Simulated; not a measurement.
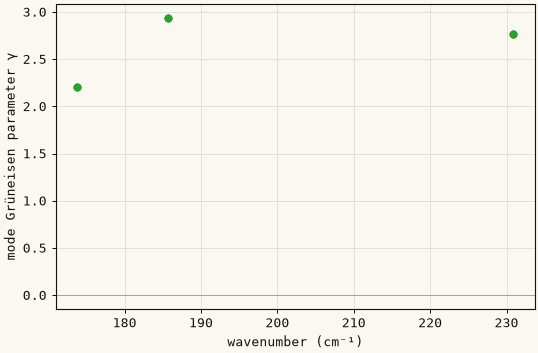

The figure shows the mode Grüneisen parameters against frequency for TiRh₃, space group Pm-3m (No. 221).

Starting cell:
```
CELL_PARAMETERS angstrom
3.77289 0.00000 0.00000
0.00000 3.77289 0.00000
0.00000 0.00000 3.77289
ATOMIC_POSITIONS crystal
Ti 0.00000 0.00000 0.00000
Rh 0.00000 0.50000 0.50000
Rh 0.50000 0.00000 0.50000
Rh 0.50000 0.50000 0.00000
```

Method: mode Grüneisen parameters, minus d ln(frequency) over d ln(volume), from cells at 0.98 and 1.02 times the rest volume with shape and atoms relaxed, modes matched by rank; plane waves with PAW datasets, Γ-centred k mesh. Level: LDA, no spin polarisation.

```
       setting            value
   wave cutoff           420 eV
        k mesh         12×12×12
   occupations      Fermi–Dirac
smearing width          0.15 eV
 phonon method  linear response
        q mesh            1×1×1
```

Question: What range do the mode Grüneisen parameters cover, and does any mode soften under pressure?

Answer: They run from 2.21 to 2.94; none is negative, so every mode shown stiffens under compression.

Caveats: metal sensitive to the k mesh.

The computed values:

| at | frequency (cm⁻¹) | γ |
| --- | --- | --- |
| (0 0 0) | 173.8 | 2.21 |
| (0 0 0) | 173.8 | 2.21 |
| (0 0 0) | 173.8 | 2.21 |
| (0 0 0) | 185.7 | 2.94 |
| (0 0 0) | 185.7 | 2.94 |
| (0 0 0) | 185.7 | 2.94 |
| (0 0 0) | 230.9 | 2.77 |
| (0 0 0) | 230.9 | 2.77 |
| (0 0 0) | 230.9 | 2.77 |

Wall time of the runs: LDA single point (2 runs, 4 atoms), 5.9 to 6.1 s each; LDA cell relaxation (4 atoms), 29 s; LDA phonon run (3 runs), 4.4 to 4.8 min each. They ran on one thread of Arm Neoverse V2. Launch command: `dft run input.yaml --threads 1 --pin off --max-ram 3072MiB --backend cpu --events-out ev --progress --plain --runs-dir out`. The times give a sense of scale, and aren't a controlled comparison. The hosts were shared, so the times are rough. The program was a development build.
